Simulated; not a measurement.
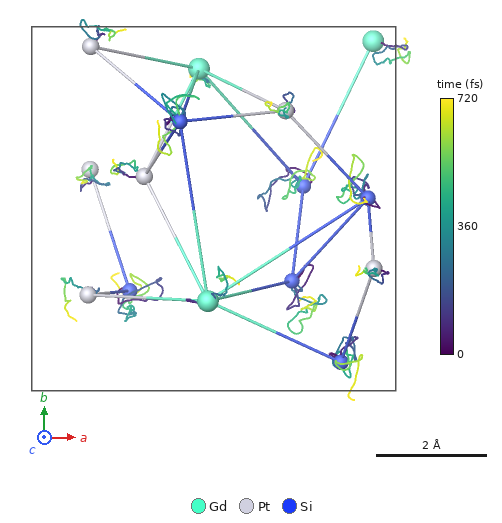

Molecular dynamics of an amorphous cell of composition GdSi₂Pt₂ (15 atoms in the cell), 720 fs long. Lines trace each atom's path, coloured by time; spheres stand at the starting positions. Seen along the c axis in the simulation cell.

Theory: DFT PBEsol, scalar-relativistic, plane waves, PAW. Settings: plane-wave cutoff 420 eV; k-point mesh 1 × 1 × 1; Gaussian smearing 0.1 eV; spin collinear; Langevin thermostat (NVT); set temperature 2400 K; time step 3 fs; friction 0.04 per fs.

Question: Describe the motion.

Answer: In the second half of the run the atoms are, in the root-mean-square, this far from where they began (common drift taken out): Si 0.61 Å, Gd 0.55 Å, Pt 0.47 Å. Against the typical shortest distance between atoms in the first frame, about 2.3 Å these are large excursions, but over 720 fs one can't yet tell strong vibration from the start of diffusion. Bond changes: 4 Si–Si bonds break between 324 fs and 684 fs; 2 Si–Si bonds form between 549 fs and 660 fs. Over the second half the temperature averages 2422 K (spread ±487 K). The potential energy in the second half lies on average 245 meV per atom above the first frame. The mean pressure there is 3.6 GPa.

Limits of the set-up: the periodic images lie only 6.6 Å apart, so the values are limited by the cell's size.

The run took 6.3 min on 8 threads of Arm Neoverse V1, with other jobs on the host, peak memory 0.78 GiB.
